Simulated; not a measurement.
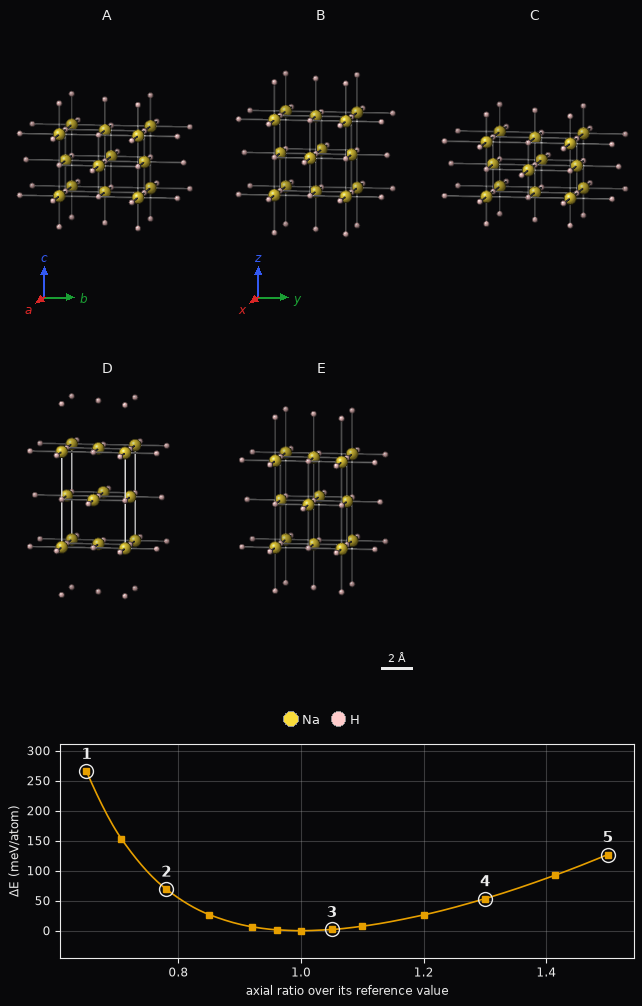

A crystal of NaH (Fm-3m): the ratio of the cell's length along z to its lengths across, counted as 1 for the reference, is changed at fixed volume (a tetragonal or Bain path), with the atoms kept at their fractional coordinates. x, y and z are the Cartesian axes of the input. The frames are shuffled; the numbered points of the plot belong to them. A ball-and-stick model of the conventional cell (4 times the calculation's cell), seen along the a axis, with a slight tilt. Lengths and directions refer to the drawn axes.

The calculation used DFT r2SCAN, scalar-relativistic, plane waves, PAW. Set-up: plane-wave cutoff 500 eV; k-point mesh 10 × 10 × 10; occupations gaussian; smearing width 0.05 eV; no spin polarisation. Energies (free energies at the smearing named) are counted from the cell as listed in its source, which wasn't relaxed.

Which frame belongs to which numbered point?

Answer. Point 1 is frame C (the relative ratio 0.65, 265.6 meV/atom); 2 is frame A (the relative ratio 0.78, 69.4 meV/atom); 3 is frame B (the relative ratio 1.05, 2.0 meV/atom); 4 is frame E (the relative ratio 1.30, 53.4 meV/atom); 5 is frame D (the relative ratio 1.50, 126.9 meV/atom). The lowest computed point lies at the relative ratio 1.00 (0.0 meV/atom). The unrelaxed reference is under a pressure of −1.2 GPa. The distortion takes the space group from Fm-3m to I4/mmm. At the relative ratio 1.50 the cell of the drawing goes a 4.880 → 4.263 Å, b 4.880 → 4.263 Å, c 4.880 → 6.395 Å.

Cost: 13 of the runs behind this (r2SCAN single point; inputs of 2 atoms) took 1.5 to 3.1 s of wall time each (median 2.1 s), on one thread (processor not recorded). The program was a development build.
